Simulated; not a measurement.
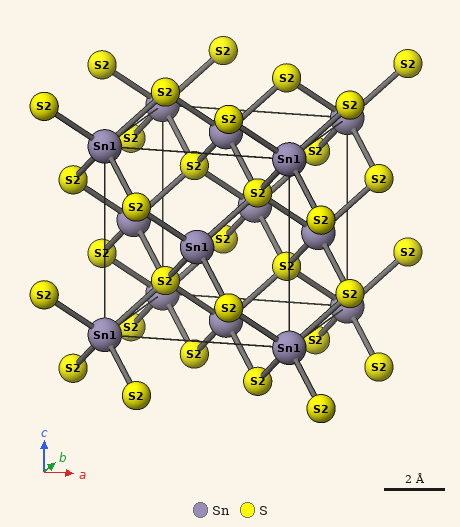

This is a symmetric starting cell of SnS. The picture is a ball-and-stick view of the conventional cell (4 times the calculation's cell), seen slightly off an axis. Lengths and directions refer to the drawn axes.

All numbers below come from an electronic-structure code, DFT PBEsol, scalar-relativistic, plane waves, PAW. (plane-wave cutoff 420 eV; k-point mesh 10 × 10 × 10; occupations gaussian; smearing width 0.05 eV; no spin polarisation)

Change: All lengths are scaled by +3.3 % (volume +10.2 %), the atoms keeping their fractional coordinates. No relaxation follows. The starting cell wasn't computed here and needn't be at equilibrium, so pressure and forces aren't due to the change alone.

The input:
```yaml
crystal:
  lattice:
    - [0.0, 3.372271309, 3.372271309]
    - [3.372271309, 0.0, 3.372271309]
    - [3.372271309, 3.372271309, 0.0]
  atoms:
    - { symbol: Sn, position: [0.0, 0.0, 0.0] }
    - { symbol: S, position: [0.75, 0.75, 0.75] }
basis:
  ecutwfc: 420
kpoints:
  mp_grid: { grid: [10, 10, 10] }
hamiltonian:
  xc: pbesol
scf:
  occupations: { method: gaussian, width: 0.05 }
output:
  forces: true
  stress: true
  eigenvalues: true
  populations: true
```

### What does the calculation give for the changed structure?

Among the bonded contacts that change: S–Sn 2.828 → 2.920 Å. The space group stays F-43m (No. 216). The pressure is −4.3 GPa (not all of it need come from the change, since the unchanged cell can be under pressure at this level too). All forces vanish by symmetry.

Drawn alike, the variant:

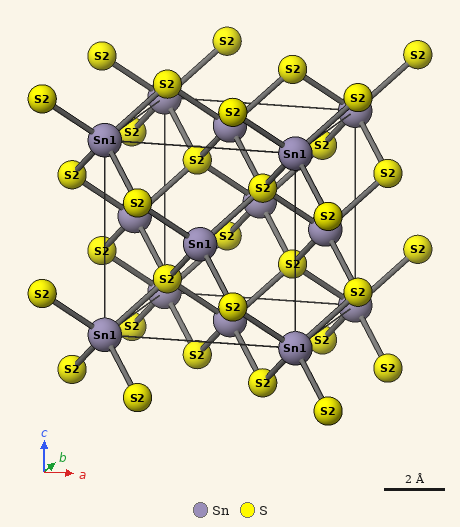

Run time: the PBEsol single point behind this (2 atoms in its input) took 6.7 s (wall time) on one thread (processor not recorded). The program was a development build.
